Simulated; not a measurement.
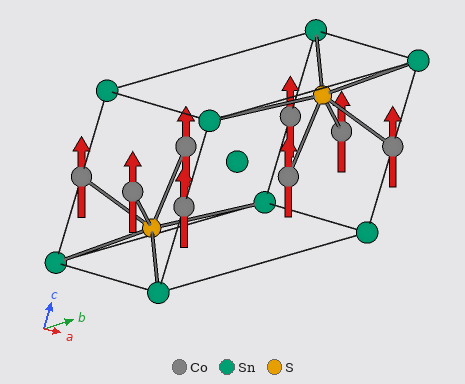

View slightly off an axis, drawn as a ball-and-stick model. One cell (the run's own, in a reduced setting) is outlined, and atoms on its boundary appear in each equivalent place. Arrows are the site magnetic moments above 0.25 μB (those induced on non-metal atoms are left out); longer means larger, and red and blue are up and down (without spin-orbit coupling the axis itself is arbitrary).

This is the state reached for Co₃Sn₂S₂. Method used: DFT PBEsol, scalar-relativistic, plane waves, PAW. It ran with a 420 eV plane-wave basis, k-points about 0.12 Å⁻¹ apart, Gaussian smearing of 0.1 eV, collinear spins.

> Read the magnetic state from the picture.

Ferromagnetic (within this cell). Site moments: 3 Co +0.3 μB. The net spin moment of the whole cell is 1.0 μB.

Starting structure: a structure as deposited in the Crystallography Open Database. Earlier steps of the study, as a rule a relaxation of our own, may have changed the cell and positions, so they can lie some per cent off the listed ones. It went into a calculation with the program.

At this level of theory the run's own cell isn't at rest (stretched, at -5 GPa and force components up to 0.8 eV/Å), so its distances can differ from those at equilibrium, the more so the softer the solid, and its magnetic state may change on relaxation.

The PBEsol single point behind this (7 atoms in its input) needed 2.1 min (wall time) on 2 threads of Arm Neoverse V2, with a peak memory of 1.5 GiB. Command: `dft run input.yaml --threads 2 --pin off --max-ram 5120MiB --backend cpu --events-out ev --progress --plain --runs-dir out`. The host was shared, so the time is rough. The program was a development build.
